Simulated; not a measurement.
The structure in question:

```cif
data_structure
_symmetry_space_group_name_H-M 'F m -3 m'
_symmetry_Int_Tables_number 225
_cell_length_a 4.7043
_cell_length_b 4.7043
_cell_length_c 4.7043
_cell_angle_alpha 90.000
_cell_angle_beta 90.000
_cell_angle_gamma 90.000
_cell_volume 104.11
loop_
_atom_site_label
_atom_site_type_symbol
_atom_site_symmetry_multiplicity
_atom_site_Wyckoff_symbol
_atom_site_fract_x
_atom_site_fract_y
_atom_site_fract_z
_atom_site_occupancy
Hf1 Hf 4 a 0.00000 0.00000 0.00000 1
N1 N 4 b 0.50000 0.00000 0.00000 1
```

> Work out the structure from the coordinates.

The material is HfN. The structure has Fm-3m (No. 225) symmetry and a face-centred cubic lattice. The structure is of the kind named rock salt (NaCl type). Cell content 4 Hf, 4 N; Z = 4. Hf bonds to six N in an octahedral arrangement at 2.35 Å. N bonds to six Hf in an octahedral arrangement at 2.35 Å. Some metal-metal contacts may not be counted. The bonds build a three-dimensional framework.

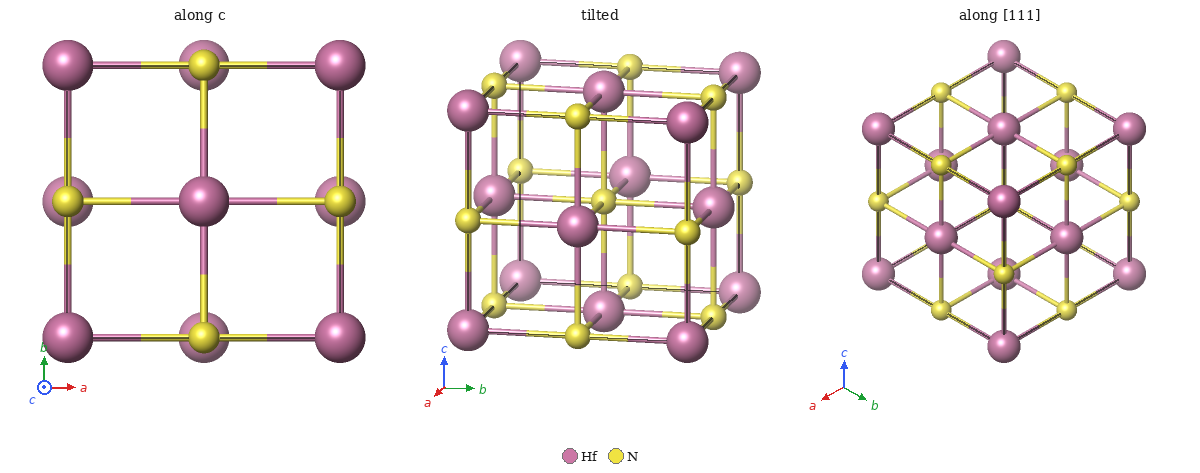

Crystal structure, ball-and-stick style, seen along the c axis, slightly off an axis and along [111]. The conventional unit cell is outlined; an atom on or near a face, edge or corner is repeated at each equivalent position.

It goes back to a structure listed in the Materials Project. Later steps of the study changed the cell or its atoms. A calculation with the program used it as input.

At this level of theory the run's own cell isn't at rest (stretched, at -28 GPa), so its distances can differ from those at equilibrium, the more so the softer the solid.

The PBEsol single point behind this (4 atoms in its input) took 44 s (wall time) on one thread of Intel Xeon at 2.5 GHz (Skylake/Cascade Lake), with a peak memory of 0.68 GiB. The command was `dft run input.yaml --threads 1 --pin off --max-ram 2560MiB --backend cpu --events-out ev --progress --plain --runs-dir out`. The host was shared with other jobs. The program was a development build.
